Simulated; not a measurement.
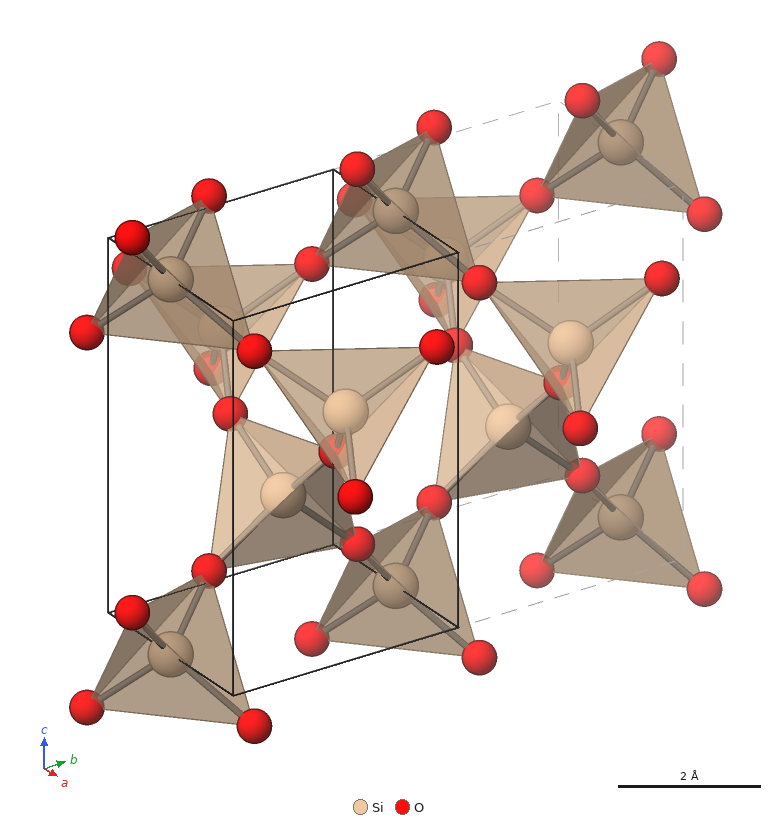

Drawn in the polyhedral manner and seen slightly off an axis. The conventional unit cell (solid box) is repeated to 1×2×1 cells. Some atoms of the next cells are drawn as well. Cell: a = 5.010 Å, b = 5.010 Å, c = 5.470 Å, α = 90.00°, β = 90.00°, γ = 120.00°.

- The solid is SiO2.
- The lattice is primitive hexagonal and the space group P6_222 (No. 180).
- With Z = 3, the cell contains 3 Si, 6 O.
- The polyhedra are SiO4 tetrahedra; they share corners.
- Each Si has four O in a tetrahedral arrangement at about 1.6 Å. O is coordinated by two Si in a bent arrangement at about 1.6 Å.
- The bonds build a three-dimensional framework.

The initial geometry was a measured structure from the Crystallography Open Database. Earlier steps of the study, as a rule a relaxation of our own, may have changed the cell and positions, so they can lie some per cent off the listed ones. An electronic-structure calculation with the program was run on it.

At this level of theory the run's own cell isn't at rest (compressed, at 14 GPa and force components up to 0.9 eV/Å), so its distances can differ from those at equilibrium, the more so the softer the solid.

Run time: the run behind this (9 atoms in its input) needed 2.5 s of wall time on 2 threads of Arm Neoverse V1, with a peak memory of 0.33 GiB. The command was `dft run input.yaml --threads 2 --pin off --max-ram 5120MiB --backend cpu --events-out ev --progress --plain --runs-dir out`. The host was shared, and the program was a development build.
